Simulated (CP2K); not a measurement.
Single-point calculation of BN

System: BN (2 atoms in the cell).
Method: DFT, PBE, Gaussian and plane waves, basis DZVP-MOLOPT-SR-GTH, GTH potentials (CP2K 2026.2).

The structure derives from a Materials Project entry. The geometry comes from this level: r2scan-rvv10 (a point of a series of volumes). It belongs to a series of runs on one base structure; here: volume -6%.

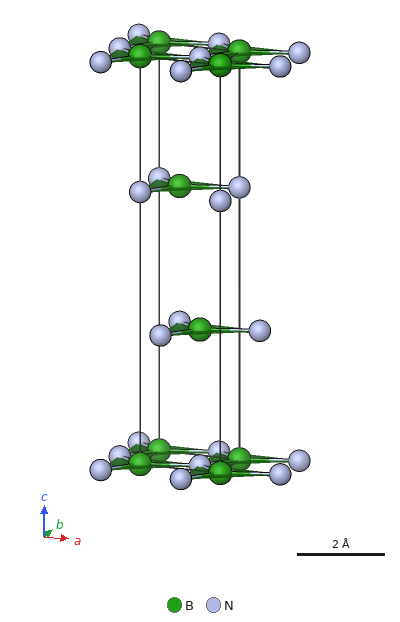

The input geometry (polyhedral view of the cell 3 times as large as that of the calculation, set on its symmetry axes, seen slightly off an axis; polyhedra are completed across the faces of the cell).

### Key numbers

- outcome: converged
- space group (tolerance 0.01 Å): R3m (160)
- free energy: −350.2344 eV
- pressure: 23.24 GPa
- largest force (length of the vector): 0.021 eV/Å
- hardware: 2 threads of Intel Xeon (Emerald Rapids), 12 GiB of memory available, shared host
- wall time: 22 s (CPU time 43 s)
- peak memory: 0.29 GiB

### Input
```
&GLOBAL
 PROJECT run
 RUN_TYPE ENERGY_FORCE
 PRINT_LEVEL LOW
&END GLOBAL
&FORCE_EVAL
 METHOD QS
 STRESS_TENSOR ANALYTICAL
 &DFT
  BASIS_SET_FILE_NAME BASIS_MOLOPT
  POTENTIAL_FILE_NAME GTH_POTENTIALS
  &QS
   EXTRAPOLATION USE_GUESS
  &END QS
  &MGRID
   CUTOFF 500
   REL_CUTOFF 50
  &END MGRID
  &XC
   &XC_FUNCTIONAL PBE
   &END XC_FUNCTIONAL
  &END XC
  &KPOINTS
   SCHEME MONKHORST-PACK 7 7 7
   SYMMETRY F
   FULL_GRID F
  &END KPOINTS
  &SCF
   ADDED_MOS 8
   EPS_SCF 1e-6
   MAX_SCF 80
   &DIAGONALIZATION
   &END DIAGONALIZATION
   &MIXING
    METHOD BROYDEN_MIXING
    ALPHA 0.3
   &END MIXING
   &SMEAR
    METHOD FERMI_DIRAC
    ELECTRONIC_TEMPERATURE [K] 232
   &END SMEAR
   &PRINT
    &ITERATION_INFO
    &END ITERATION_INFO
   &END PRINT
  &END SCF
 &END DFT
 &SUBSYS
  &CELL
   A 3.48654304 0.00000000 0.00000000
   B 2.62628951 2.29316065 0.00000000
   C 2.62628951 0.98522309 2.07072964
  &END CELL
  &COORD
   SCALED
   B 0.99968808 0.99968808 0.99968808
   N 0.33274492 0.33274492 0.33274492
  &END COORD
  &KIND B
   BASIS_SET DZVP-MOLOPT-SR-GTH
   POTENTIAL GTH-PBE
  &END KIND
  &KIND N
   BASIS_SET DZVP-MOLOPT-SR-GTH
   POTENTIAL GTH-PBE
  &END KIND
 &END SUBSYS
 &PRINT
  &STRESS_TENSOR
  &END STRESS_TENSOR
  &FORCES
  &END FORCES
 &END PRINT
&END FORCE_EVAL
```

Launched with:
```bash
cp2k.psmp -i run.inp
```

### The program's output
```
m5a5ge

 CP2K| version string:                                       CP2K version 2026.2
 CP2K|            td4 dftd4_v4_2 s_dftd3 mctc-lib tblite sirius libvori libbqb l
 CP2K|            libvdwxc hdf5 trexio greenx
 CP2K| Input file name                                                   run.inp

 GLOBAL| Force Environment number                                              1
 GLOBAL| Cholesky decomposition library                                ScaLAPACK
 GLOBAL| Direct generalized diagonalization requested                          F
 GLOBAL| Matrix multiplication library                                 ScaLAPACK

 GENERATE|  Preliminary Number of Bonds generated:                             0
 GENERATE|  Achieved consistency in connectivity generation.

 *******************************************************************************
 *******************************************************************************
 **                                                                           **
 **     #####                         ##              ##                      **
 **    ##   ##            ##          ##              ##                      **
 **   ##     ##                       ##            ######                    **
 **   ##     ##  ##   ##  ##   #####  ##  ##   ####   ##    #####    #####    **
 **   ##     ##  ##   ##  ##  ##      ## ##   ##      ##   ##   ##  ##   ##   **
 **   ##  ## ##  ##   ##  ##  ##      ####     ###    ##   ######   ######    **
 **    ##  ###   ##   ##  ##  ##      ## ##      ##   ##   ##       ##        **
 **     #######   #####   ##   #####  ##  ##  ####    ##    #####   ##        **
 **           ##                                                    ##        **
 **                                                                           **
 **                                                ... make the atoms dance   **
 **                                                                           **
 **                      J. Chem. Phys. 152, 194103 (2020)                    **
 **                                                                           **
 *******************************************************************************

 TOTAL NUMBERS AND MAXIMUM NUMBERS

  Total number of            - Atomic kinds:                                   2
                             - Atoms:                                          2
                             - Shell sets:                                     2
                             - Shells:                                        10
                             - Primitive Cartesian functions:                  9
                             - Cartesian basis functions:                     28
                             - Spherical basis functions:                     26

  Maximum angular momentum of- Orbital basis functions:                        2
                             - Local part of the GTH pseudopotential:          2
                             - Non-local part of the GTH pseudopotential:      0

 SCF PARAMETERS         Density guess:                                    ATOMIC
                        --------------------------------------------------------
                        max_scf:                                              80
                        max_scf_history:                                       0
                        max_diis:                                              4
                        --------------------------------------------------------
                        eps_scf:                                        1.00E-06
                        eps_scf_history:                                0.00E+00
                        eps_diis:                                       1.00E-01
                        eps_eigval:                                     1.00E-05
                        --------------------------------------------------------
                        level_shift [a.u.]:                             0.000000
                        added MOs                                         8    0
                        --------------------------------------------------------
                        Mixing method:                            BROYDEN_MIXING
                                                charge density mixing in g-space
                        --------------------------------------------------------
                        Smear method:                                FERMI_DIRAC
                        Electronic temperature [K]:                        232.0
                        Electronic temperature [a.u.]:                  7.35E-04
                        Accuracy threshold:                             1.00E-10
                        --------------------------------------------------------
                        No outer SCF

 Extrapolation method: initial_guess

 Number of electrons:                                                          8
 Number of occupied orbitals:                                                  4
 Number of molecular orbitals:                                                12

 Number of orbital functions:                                                 26
 Number of independent orbital functions:                                     26

 SCF WAVEFUNCTION OPTIMIZATION

  ------------------------------------------------------------------------------
     1 NoMix/Diag. 0.30E+00    1.4     1.29288254       -12.9499290538 -1.29E+01
     2 Broy./Diag. 0.30E+00    1.5     0.22885505       -11.4674376526  1.48E+00
     3 Broy./Diag. 0.30E+00    2.0     0.12008578       -12.4273820474 -9.60E-01
     4 Broy./Diag. 0.30E+00    2.0     0.11165778       -12.8531525191 -4.26E-01
     5 Broy./Diag. 0.30E+00    1.6     0.00198217       -12.8846460099 -3.15E-02
     6 Broy./Diag. 0.30E+00    1.9     0.00229022       -12.8711593822  1.35E-02
     7 Broy./Diag. 0.30E+00    1.3     0.00016762       -12.8706753507  4.84E-04
     8 Broy./Diag. 0.30E+00    2.0     0.00013939       -12.8708231877 -1.48E-04
     9 Broy./Diag. 0.30E+00    2.0     0.00000303       -12.8708869263 -6.37E-05
    10 Broy./Diag. 0.30E+00    1.3     0.00000149       -12.8708747342  1.22E-05
    11 Broy./Diag. 0.30E+00    1.7     0.00000071       -12.8708729928  1.74E-06

  *** SCF run converged in    11 steps ***

  Electronic density on regular grids:         -7.9999999995        0.0000000005
  Core density on regular grids:                7.9999999992       -0.0000000008
  Total charge density on r-space grids:       -0.0000000003
  Total charge density g-space grids:          -0.0000000003

  Overlap energy of the core charge distribution:               0.00000217061710
  Self energy of the core charge distribution:                -30.91005782344042
  Core Hamiltonian energy:                                      9.69147482267543
  Hartree energy:                                              12.08131706628692
  Exchange-correlation energy:                                 -3.73360922893883
  Electronic entropic energy:                                  -0.00000000000000
  Fermi energy:                                                 0.20926363999741

  Total energy:                                               -12.87087299279980
  Total energy (extrapolated to T->0):                        -12.87087299279980

 ENERGY| Total FORCE_EVAL ( QS ) energy [hartree]            -12.870877697935931

 FORCES| Atomic forces [hartree/bohr]
 FORCES|   Atom     x               y               z               |f|
 FORCES|      1  3.64900666E-04  1.36882772E-04  8.64500273E-05   3.99202951E-04
 FORCES|      2 -2.89201186E-04 -1.08484976E-04 -6.85131261E-05   3.16386417E-04
 FORCES| Sum     7.56994794E-05  2.83977956E-05  1.79369012E-05
 FORCES| Total atomic force                                       8.28165346E-05

 STRESS| Analytical stress tensor [bar]
 STRESS|                        x                   y                   z
 STRESS|      x        9.32415830577E+04  -8.68396977198E+04  -5.48506037314E+04
 STRESS|      y       -8.68396977198E+04   2.92151971273E+05  -2.05766384516E+04
 STRESS|      z       -5.48506037314E+04  -2.05766384516E+04   3.11732127480E+05
 STRESS| 1/3 Trace                                             2.32375227270E+05
 STRESS| Determinant                                           5.02652660647E+15

 STRESS| Eigenvectors and eigenvalues of the analytical stress tensor [bar]
 STRESS|                        1                   2                   3
 STRESS| Eigenvalues   4.76679138510E+04   3.24728798752E+05   3.24728969208E+05
 STRESS|      x           0.914062510925     -0.404628326335      0.027670266509
 STRESS|      y           0.342899755128      0.734577170287     -0.585505028864
 STRESS|      z           0.216585973817      0.544676324453      0.810196406759
```
